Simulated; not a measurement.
SnO2

Input file:

```
crystal:
  lattice:
    - [5.175256, 0.0, 0.0]
    - [0.0, 5.175256, 0.0]
    - [0.0, 0.0, 5.175256]
  atoms:
    - { symbol: Sn, position: [0.0, 0.0, 0.0] }
    - { symbol: Sn, position: [0.5, 0.0, 0.5] }
    - { symbol: Sn, position: [0.5, 0.5, 0.0] }
    - { symbol: Sn, position: [0.0, 0.5, 0.5] }
    - { symbol: O, position: [0.661098, 0.838902, 0.161098] }
    - { symbol: O, position: [0.838902, 0.161098, 0.661098] }
    - { symbol: O, position: [0.161098, 0.661098, 0.838902] }
    - { symbol: O, position: [0.338902, 0.338902, 0.338902] }
    - { symbol: O, position: [0.661098, 0.661098, 0.661098] }
    - { symbol: O, position: [0.838902, 0.338902, 0.161098] }
    - { symbol: O, position: [0.161098, 0.838902, 0.338902] }
    - { symbol: O, position: [0.338902, 0.161098, 0.838902] }
hamiltonian:
  xc: pbe
  pseudopotentials: { kind: paw }
kpoints:
  mp_grid: { grid: [5, 5, 5] }
scf:
  occupations: { method: fermi_dirac, width: 0.05 }
output:
  forces: true
  stress: true
  eigenvalues: true
  write_density: true
  write_potential: true
  elf: true
  volumetric_format: npy
relax:
  f_tol: 0.01
  max_steps: 40
  cell: { stress_tol: 0.05 }
```

Command:

```sh
dft run input.yaml --threads 4 --pin off --max-ram 11264MiB --backend cpu --events-out ev --progress --plain --runs-dir out
```

Below, planes, directions and counts refer to the conventional cell (a = 5.17 Å, b = 5.17 Å, c = 5.17 Å, α = 90.00°, β = 90.00°, γ = 90.00°).

The fields are those of the run's last geometry, not of the input's.

Space group Pa-3; a cell that goes back to a database of computed crystals (as listed there, or changed since), not necessarily the ambient phase.

Method: Kohn-Sham DFT of a periodic cell, PBE, built-in PAW.

**What will maps of the valence pseudo-density and electron localisation function show?**

Sn–O (2.11 Å): the density is about 0.6 e/Å³ at the midpoint; the ELF peaks at about 0.80 in the valence shell of O, 0.6 Å from its nucleus, and is about 0.25 at the midpoint (no localised pair shows between them).

**Metal or insulator at this level of theory?**

It is gapped, with a Kohn–Sham gap of 0.60 eV at the computed k-points, an upper bound to the gap of this method.

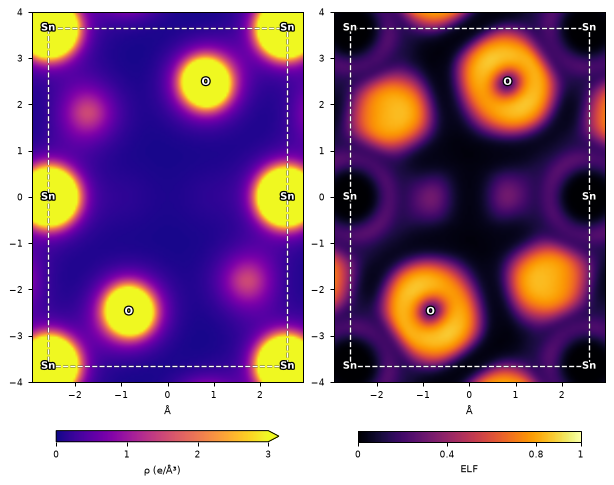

Computed valence pseudo-density and electron localisation function on the (110) plane of the conventional cell, in this order. Atoms just off the plane (O, 0.7 Å away) can leave unmarked features too.

Core electrons are frozen (PAW), and the valence fields are smoothed inside the atomic spheres.

The PBE cell relaxation behind this (12 atoms in its input) took 11 s (wall time) on 4 threads of Intel Xeon Platinum 8375C (Ice Lake), with a peak memory of 0.6 GiB. The host was shared, and the program was a development build.
